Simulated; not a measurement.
System: KMgH₃, space group Pm-3m (No. 221).

Starting cell:
```cif
data_structure
_symmetry_space_group_name_H-M 'P 1'
_symmetry_Int_Tables_number 1
_cell_length_a 3.9920
_cell_length_b 3.9920
_cell_length_c 3.9920
_cell_angle_alpha 90.000
_cell_angle_beta 90.000
_cell_angle_gamma 90.000
_cell_volume 63.62
loop_
_atom_site_label
_atom_site_type_symbol
_atom_site_fract_x
_atom_site_fract_y
_atom_site_fract_z
_atom_site_occupancy
K1 K 0.00000 0.00000 0.00000 1
Mg1 Mg 0.50000 0.50000 0.50000 1
H1 H 0.00000 0.50000 0.50000 1
H2 H 0.50000 0.00000 0.50000 1
H3 H 0.50000 0.50000 0.00000 1
```

Input of one of the runs behind the figure:
```
crystal:
  lattice:
    - [4.0315221533, 0.0, 0.0]
    - [0.0, 4.0315221533, 0.0]
    - [0.0, 0.0, 4.0315221533]
  atoms:
    - { symbol: K, position: [0.0, 0.0, 0.0] }
    - { symbol: Mg, position: [0.5, 0.5, 0.5] }
    - { symbol: H, position: [0.0, 0.5, 0.5] }
    - { symbol: H, position: [0.5, 0.0, 0.5] }
    - { symbol: H, position: [0.5, 0.5, 0.0] }
basis:
  ecutwfc: 500
kpoints:
  mp_grid: { grid: [6, 6, 6] }
hamiltonian:
  xc: r2scan
scf:
  occupations: { method: gaussian, width: 0.02 }
output:
  forces: true
  stress: true
  eigenvalues: true
```

Launched with:
```bash
dft run input.yaml --threads 1 --pin off --max-ram 2560MiB --backend cpu --events-out ev --progress --plain --runs-dir out
```

Computed with an electronic-structure code: third-order Birch-Murnaghan fit to density functional energies at scaled volumes of the given relaxed cell, shape and atoms relaxed at each volume (as far as symmetry leaves them free); energies count from the fitted minimum; plane waves with PAW datasets, Γ-centred k mesh. Level: r2SCAN, no spin polarisation.

wave cutoff 500 eV; k mesh 6×6×6; occupations Gaussian; smearing width 0.02 eV.

Describe the result: the energy above the minimum, pressure and gap on the k mesh against volume. The volume takes the values 11.960, 12.342, 12.723, 13.105, 13.487 Å³/atom.

A third-order Birch–Murnaghan fit gives V0 = 12.72 Å³/atom, B0 = 37.5 GPa and B′ = 3.6. The energy above the minimum is 5.9 meV/atom at volume 11.960 Å³/atom and 4.9 meV/atom at 13.487 Å³/atom; the lowest computed point is at volume 12.723 Å³/atom (0.0 meV/atom), and no other minimum shows. The pressure falls from 2.59 GPa at volume 11.960 Å³/atom to −1.97 GPa at 13.487 Å³/atom, and changes sign near 12.72 Å³/atom. The gap on the k mesh stays open and runs from 3.436 eV at volume 11.960 Å³/atom to 2.991 eV at 13.487 Å³/atom.

```tsv
volume (Å³/atom)	energy above the minimum (meV/atom)	pressure (GPa)	gap on the k mesh (eV)
11.960	5.9	2.59	3.436
12.342	1.4	1.20	3.315
12.723	0.0	-0.01	3.200
13.105	1.3	-1.06	3.093
13.487	4.9	-1.97	2.991
```

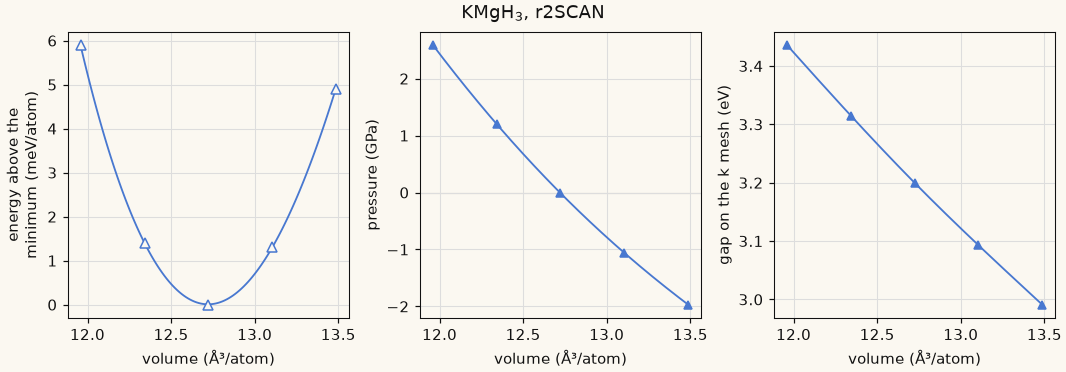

Wall time of the runs with 5 atoms in the input, where recorded: r2SCAN single point (4 runs), 14 to 17 s each; r2SCAN cell relaxation, 57 s. They ran on one thread of Intel Xeon at 2.5 GHz (Skylake/Cascade Lake). The times give a sense of scale, and aren't a controlled comparison. The hosts were shared, so the times are rough. The program was a development build.
